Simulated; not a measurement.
```xyz
13
Lattice="-4.8265 0.0000 3.2382 4.8265 0.0000 3.2382 0.0000 4.8284 -3.2382" Properties=species:S:1:pos:R:3 pbc="T T T"
Sn    2.3459    2.4962    1.5592
Sn   -2.3362    2.3170    1.5600
Sn    0.0943    0.0666    0.0468
Sn   -0.0850    4.7510    0.0458
O    -2.9872    1.2624    3.2300
O     1.4022    1.5063    3.1526
O    -0.8945    1.0102    4.9298
O    -1.1401    0.5714    1.6133
O     1.1432    4.2359    1.6139
O     0.9054    3.8051   -1.5460
O    -1.3923    3.3071    3.1519
O    -1.8235    3.5462   -0.0074
F     0.0070    2.3991    0.8035
```

All numbers below come from DFT PBE, scalar-relativistic, plane waves, PAW.

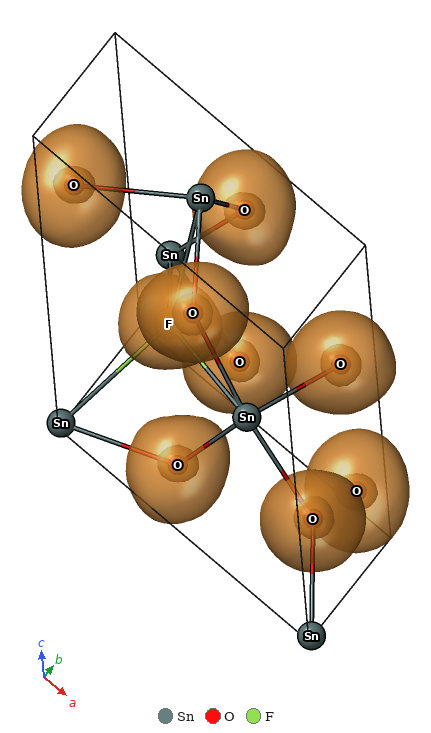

Sn₄O₈F (cell charge −1, with a compensating background) (cell with a defect). Isosurface of the ELF at 0.65 (orange), seen slightly off an axis. Core shells and regions of very low density are left out. Sticks mark near contacts.

Where are the electrons localised?

Answer. The surface consists of one region wrapped around F (its valence shell) and eight regions wrapped around O (the valence shell of each), counted in one cell of 13 atoms. Any copies at cell faces, edges or corners count once. Profiles from the grid: Sn–O (2.06 Å): the ELF peaks at about 0.80 in the valence shell of O, 0.6 Å from its nucleus, and is about 0.25 at the midpoint; no shared electron pair shows on this line. Sn–F (2.45 Å): the ELF is about 0.10 at the midpoint: no localised pair shows between them.

Cost: a run of the PBE relaxation behind this (13 atoms in its input) took 49 s of wall time on 4 threads of Arm Neoverse V1, with a peak memory of 0.59 GiB. The command was `dft run input.yaml --threads 4 --pin off --max-ram 10240MiB --backend cpu --events-out ev --progress --plain --runs-dir out`. The host was shared with other jobs. The program was a development build.
